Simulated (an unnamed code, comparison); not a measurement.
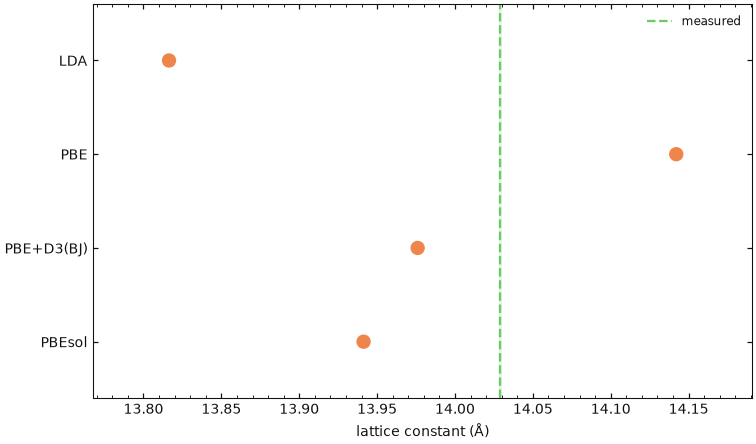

How it was computed, with the unnamed code: density functional and related methods for the ideal system with static nuclei, beside a published experiment.

Lattice constant a (R-3, standard setting, hexagonal axes) by several levels of theory beside the measured value for Mo₈Ga₄₁ (V8Ga41 type), space group R-3 (No. 148).

The measurement: single-crystal XRD; single crystal grown from Ga flux.

Settings: LDA: 420 eV, k mesh 6×6×6, own relaxed cell; PBE: 420 eV, k mesh 6×6×6, own relaxed cell; PBE+D3(BJ): 420 eV, k mesh 6×6×6, own relaxed cell; PBEsol: 420 eV, k mesh 6×6×6, own relaxed cell.

The measured value is 14.0290 ± 0.0009 Å. Nearest: PBE+D3(BJ). From nearest to farthest: PBE+D3(BJ) 13.98 (−0.4 %); PBEsol 13.94 (−0.6 %); PBE 14.14 (+0.8 %); LDA 13.82 (−1.5 %) (values in Å). The measurement lies within the span of the levels: LDA falls short and PBE overshoots, the usual pattern of over- and underbinding.

Keep in mind: about the measurement: single-crystal cell, slightly smaller than the powder Rietveld value from the same work; about the measurement and the calculation: same hexagonal-axis lattice constant of the same phase, a repeat measurement on a single crystal.

Notes kept with the whole set of runs made for this paper; some concern runs or levels that aren't shown here:
- r2SCAN is not among the levels shown.

Wall-clock times with 49 atoms in the input, where recorded: PBE single point, 18 s; PBEsol cell relaxation, 19 min; PBE cell relaxation, 19 min; LDA cell relaxation, 19 min; PBE+D3(BJ) cell relaxation, 21 min. They ran on 8 threads of Intel Xeon Platinum 8375C (Ice Lake). The times give a sense of scale, and aren't a controlled comparison. The hosts were shared with other jobs. The unnamed code was a development build.
